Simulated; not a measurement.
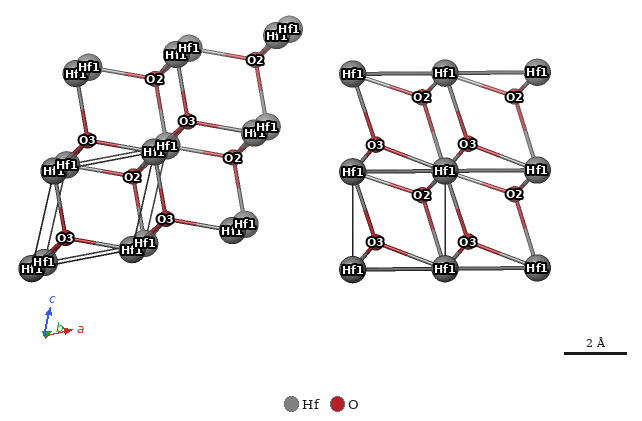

Two geometries of a crystal of HfO₂ (set up in P1), drawn at one scale. One is the start of a relaxation, the other its converged end. Style: ball-and-stick. Shown: the cell of the calculation, reduced to other axes, repeated 2 × 1 × 2 with one cell outlined, along the b axis. Lengths and directions refer to the drawn axes.

The calculation used DFT r2SCAN, scalar-relativistic, plane waves, PAW. Set-up: plane-wave cutoff 500 eV; k-point mesh 8 × 8 × 8; occupations gaussian; smearing width 0.05 eV; no spin polarisation; cell and atoms relaxed; force threshold 0.01 eV/Å; at most 80 steps.

Q: Which of the two is the end point?

A: The left one is the relaxed one. Case: all atoms moved at random, sigma 0.05 Å for each component, cell strained at random, sigma 0.1; relaxed back. Over 10 accepted moves (12 points after the start) the energy falls by 1466 meV per atom. Largest force component: 6.7 eV/Å at the start, 0.0003 eV/Å at the end. Pressure: 83.66 GPa at the start and −0.01 GPa at the end. The SCF was repeated twice at an unchanged geometry on a basis and grid sized afresh for the cell, which shifted the energy by 17.4 meV per atom at most. The atom that moves furthest relative to the cell is O3 (0.052 Å roughly along −c). By element the largest moves are O 0.052 Å, Hf 0.042 Å. The volume changes by +8.5 %, with a 3.114 → 3.577 Å (+14.9 %), b 3.173 → 3.577 Å (+12.7 %), c 3.376 → 3.577 Å (+5.9 %), α 69.2° → 60.0°, β 83.6° → 60.0°, γ 73.1° → 60.0°. Among the contacts that change: Hf1–Hf1 3.114 → 3.577 Å, Hf1–O3 1.742 → 2.190 Å, Hf1–O2 1.751 → 2.190 Å, Hf1–Hf1 (another image) 3.173 → 3.577 Å. Bond angles that change, for instance: Hf1–O3–Hf1 127.9° → 109.5°, Hf1–O2–Hf1 123.7° → 109.5°, Hf1–O2–Hf1 95.3° → 109.5°. The space group (tolerance 0.01 Å) goes from P1 (No. 1) to Fm-3m (No. 225).

Limits of the set-up: without a dispersion correction the spacing of layers or molecules that only dispersion holds together is unreliable.

Timing: the r2SCAN cell relaxation behind this (3 atoms in its input) took 14 min of wall time on one thread of AMD EPYC (Zen 3), with a peak memory of 0.66 GiB. The command was `dft run input.yaml --threads 1 --pin off --max-ram 2560MiB --backend cpu --events-out ev --progress --plain --runs-dir out`. The host was shared, so the time is rough. The program was a development build.
